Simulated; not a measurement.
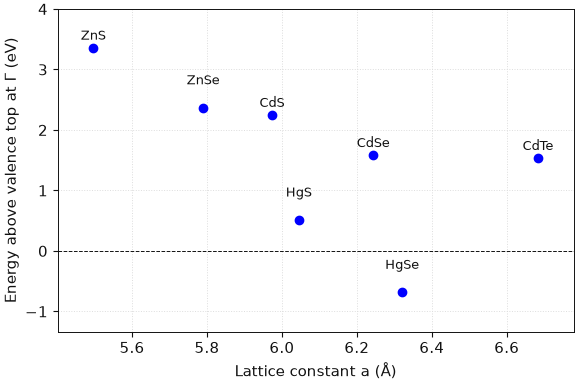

Lowest conduction level at Γ, counted from the valence-band top at Γ, for seven zincblende crystals against the lattice constant, each in the cell that this method relaxed. A negative value at Γ means that the s-like level, then filled, lies under the p-like triplet: the bands are inverted and there is no gap. All by the program with B3LYP, without spin-orbit coupling, no moments; potentials: built-in PAW.

> Does the value at Γ follow the lattice constant?

Loosely: it tends to fall by about 2.1 eV per Å (correlation −0.61). That rests on ZnS alone: without it the correlation is −0.36. More than one element changes from compound to compound, so size isn't the only cause. The lowest value is −0.69 eV (HgSe) and the highest 3.36 eV (ZnS).

```
compound  a (Å)  k mesh  Γ (eV)
     ZnS  5.497   5×5×5    3.36
    ZnSe  5.790   4×4×4    2.37
     CdS  5.974   4×4×4    2.24
     HgS  6.045   4×4×4    0.51
    CdSe  6.244   4×4×4    1.58
    HgSe  6.321   4×4×4   −0.69
    CdTe  6.683   4×4×4    1.53
```

The PAW data sets were made with another functional. Spin-orbit coupling is left out, which matters for Hg, Te and Se. ZnSe, CdS, HgS, CdSe, HgSe and CdTe: the k mesh is coarse, so the values aren't converged, least of all with exact exchange. ZnS: the k mesh is thin for exact exchange. The usual form of CdS is wurtzite, though both occur. The usual form of HgS is cinnabar. The usual form of CdSe is wurtzite, though both occur.

Time and hardware: 7 timed runs behind this (B3LYP cell relaxation; inputs of 2 atoms) took 26 s to 3.9 min of wall time each (median 80 s), on 2 threads of various Arm Neoverse and Intel Xeon processors. Launch command: `dft run input.yaml --threads 2 --pin off --max-ram 5632MiB --backend cpu --events-out ev --progress --plain --runs-dir out`. The hosts were shared, and the program was a development build.
